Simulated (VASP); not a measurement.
# A series of single points on ZrCl2

System: ZrCl2 (R3m, 3 atoms in the cell).
Method: Kohn-Sham DFT of a periodic cell, PBE, VASP PAW PBE potentials, recommended, no spin polarisation (VASP 6.6.1).

The 6 runs differ only in the geometry, by an even scaling of the cell at fixed fractional positions. The structure derives from an entry of the Crystallography Open Database.

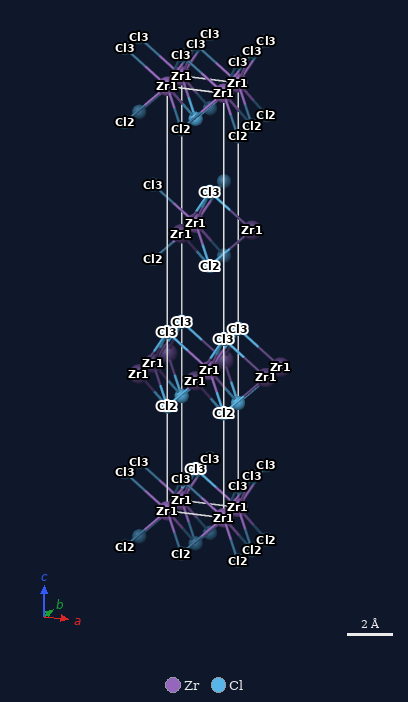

Figure 1. The structure of run 4 (ball-and-stick view of the cell 3 times as large as that of the calculation, set on its symmetry axes, seen slightly off an axis; neighbours outside the cell are drawn fainter; atoms are numbered from 1 in the order of the input).

### INCAR of run 4
```
  PREC = Accurate
  ENCUT = 520
  EDIFF = 1E-7
  ISMEAR = -1
  SIGMA = 0.05
  LREAL = F
  LASPH = T
  NELM = 80
  ALGO = Normal
  ISIF = 2
  LWAVE = F
  LCHARG = F
  GGA = PE
  NBANDS = 20
```

### KPOINTS of run 4
```
regular mesh
0
Gamma
  9 9 9
```

### POSCAR of run 4
```
ZrCl2
1.0
    1.6910000000      0.9762993052      6.4600000000
   -1.6910000000      0.9762993052      6.4600000000
    0.0000000000     -1.9525986104      6.4600000000
Zr Cl
1 2
Direct
    0.0000000000      0.0000000000      0.0000000000
    0.7540000000      0.7540000000      0.7540000000
    0.5790000000      0.5790000000      0.5790000000
```

Command:
```bash
cat potpaw_PBE.64/Zr_sv/POTCAR potpaw_PBE.64/Cl/POTCAR > POTCAR
mpirun -np 1 vasp_std > vasp.out
```

Run 2 has the same physical settings and fractional positions; its lattice vectors (Å) are:
```
   1.668146    0.963104    6.372692
  -1.668146    0.963104    6.372692
   0.000000   -1.926209    6.372692
```

### Results, with one run withheld

| run | volume per atom (Å³) | free energy per atom, from the lowest run given (meV) | pressure (GPa) | gap on the mesh (eV) |
| --- | --- | --- | --- | --- |
| 1 | 20.050 | 53.50 | 9.20 | 0.90 |
| 2 | 20.477 | ? | ? | ? |
| 3 | 20.903 | 16.44 | 4.70 | 0.89 |
| 4 | 21.330 | 6.29 | 2.79 | 0.88 |
| 5 | 21.757 | 0.98 | 1.07 | 0.87 |
| 6 | 22.183 | 0.00 | −0.47 | 0.86 |

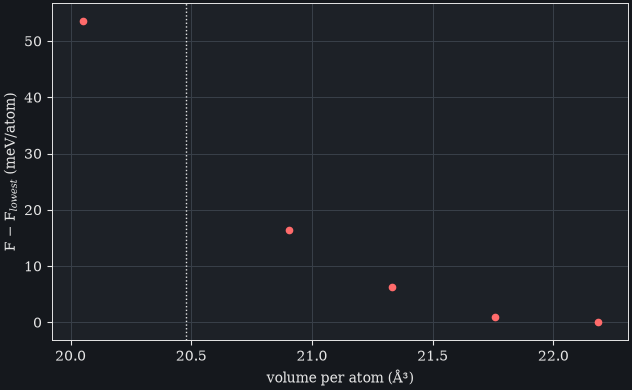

Figure 2. Free energy per atom of the runs given; the dotted line marks run 2.

Estimate the energy of run 2 from the others.

A cubic polynomial in V^(−2/3) (the Birch–Murnaghan form), fitted to the 5 runs given, misses them by under 0.01 meV per atom. With x = V^(−2/3) − 0.13045 Å⁻², it reads F = 8.3317 + 5060.5 x + 7.6229e+05 x² + 1.8258e+06 x³ (meV per atom). At run 2 it gives 31.94 meV per atom, and the run itself gives 31.97. The slope of the fit gives a pressure −dF/dV of 6.92 GPa there, and the run prints 6.83 GPa. The two needn't agree exactly: the fit is approximate, and the printed stress carries an error of its own. The fit has its minimum at 22.072 Å³ per atom, where V d²F/dV² gives 77.5 GPa. Cell shape and fractional positions are held, so this is the stiffness under even scaling; the relaxed bulk modulus wasn't computed and can be far lower in a crystal of layers, chains or molecules like this one. The gap on the mesh goes, without turning, from 0.90 eV in run 1 to 0.86 eV in run 6; run 2 has 0.89 eV. These are gaps of this functional on this mesh, which can miss the band edges; they aren't the measured gap.

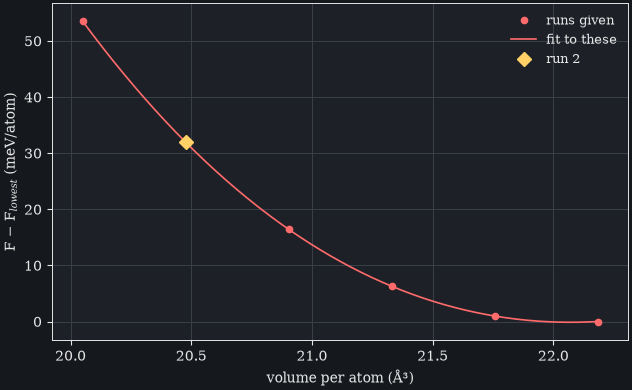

Figure 3. The fit and the withheld run.

### OSZICAR and lines of OUTCAR (run 2)
```
N       E                     dE             d eps       ncg     rms          rms(c)
DAV:   1     0.206674325766E+03    0.20667E+03   -0.13500E+04  3400   0.123E+03
DAV:   2    -0.635381176385E+01   -0.21303E+03   -0.20802E+03  4344   0.300E+02
DAV:   3    -0.173268103869E+02   -0.10973E+02   -0.10892E+02  5240   0.646E+01
DAV:   4    -0.176780787506E+02   -0.35127E+00   -0.34976E+00  4864   0.950E+00
DAV:   5    -0.176833348286E+02   -0.52561E-02   -0.52551E-02  4620   0.124E+00    0.168E+01
DAV:   6    -0.171526551966E+02    0.53068E+00   -0.10891E+00  4132   0.690E+00    0.792E+00
DAV:   7    -0.170887287726E+02    0.63926E-01   -0.46155E-01  4532   0.408E+00    0.162E+00
DAV:   8    -0.170895094659E+02   -0.78069E-03   -0.34116E-02  4000   0.126E+00    0.794E-01
DAV:   9    -0.170895451399E+02   -0.35674E-04   -0.28081E-03  4144   0.377E-01    0.269E-01
DAV:  10    -0.170896769777E+02   -0.13184E-03   -0.46491E-04  4280   0.149E-01    0.298E-02
DAV:  11    -0.170897193326E+02   -0.42355E-04   -0.30551E-05  4064   0.397E-02    0.194E-02
DAV:  12    -0.170897352715E+02   -0.15939E-04   -0.17864E-05  3812   0.268E-02    0.267E-03
DAV:  13    -0.170897362796E+02   -0.10081E-05   -0.13261E-06  4616   0.749E-03    0.241E-03
DAV:  14    -0.170897363681E+02   -0.88554E-07   -0.11250E-07  3696   0.216E-03
   1 F= -.17089736E+02 E0= -.17089734E+02  d E =-.526361E-05
[... from OUTCAR:]
  free energy    TOTEN  =       -17.08973637 eV
  energy without entropy =      -17.08973110  energy(sigma->0) =      -17.08973374
 E-fermi :   7.7662     XC(G=0): -10.0188     alpha+bet :-12.1692
  free  energy   TOTEN  =       -17.0897363681 eV
  energy  without entropy=      -17.0897311045  energy(sigma->0) =      -17.08973374
```

Wall-clock times with 3 atoms in the input: PBE equation of state (5 runs), 7.5 to 9.8 min each; PBE single point, 8.8 min. They ran on one MPI rank of AMD EPYC 7R13 (Zen 3). This isn't a like-for-like benchmark. The hosts were shared, so the times are rough.
